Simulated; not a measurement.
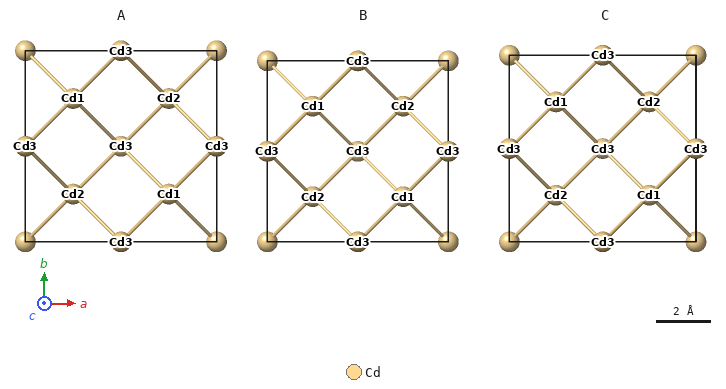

3 geometries from one relaxation of solid Cd (set up in Fm-3m) (coarse preliminary run), in shuffled order. The picture is a ball-and-stick view of the conventional cell (4 times the calculation's cell), seen along the c axis. Lengths and directions refer to the drawn axes.

Case: 2 of 2 Na taken out, relaxed.

All numbers below come from DFT PBE, scalar-relativistic, plane waves, PAW. Set-up: plane-wave cutoff 420 eV; k-point mesh 4 × 4 × 4; occupations gaussian; smearing width 0.1 eV; no spin polarisation; cell and atoms relaxed; force threshold 0.0325 eV/Å; at most 70 steps.

**Order the frames from highest to lowest energy.**

A, C, B. They are steps 0, 1, 5, at +41.3 meV per atom, +13.9 meV per atom relative to the last. Over 3 accepted moves (5 points after the start) the energy falls by 41.3 meV per atom. All forces vanish by symmetry, so only the cell relaxes. Pressure: −2.56 GPa at the start and −0.03 GPa at the end. The line search rejected the trial step at point 3 of the run, counted from 0. The SCF was repeated once at an unchanged geometry on a basis and grid sized afresh for the cell, which shifted the energy by 1.4 meV per atom at most. The atoms keep their places relative to the cell (all moves are under 0.005 Å). Cell: a = b = c 7.207 → 6.823 Å (−5.3 %). Volume −15.2 %. Among the contacts that change: Cd1–Cd3 3.121 → 2.954 Å. The space group stays Fm-3m (No. 225). The run took 5.5 s on 2 threads of Intel(R) Xeon(R) Platinum 8488C (Sapphire Rapids), with other jobs on the host, peak memory 0.41 GiB.
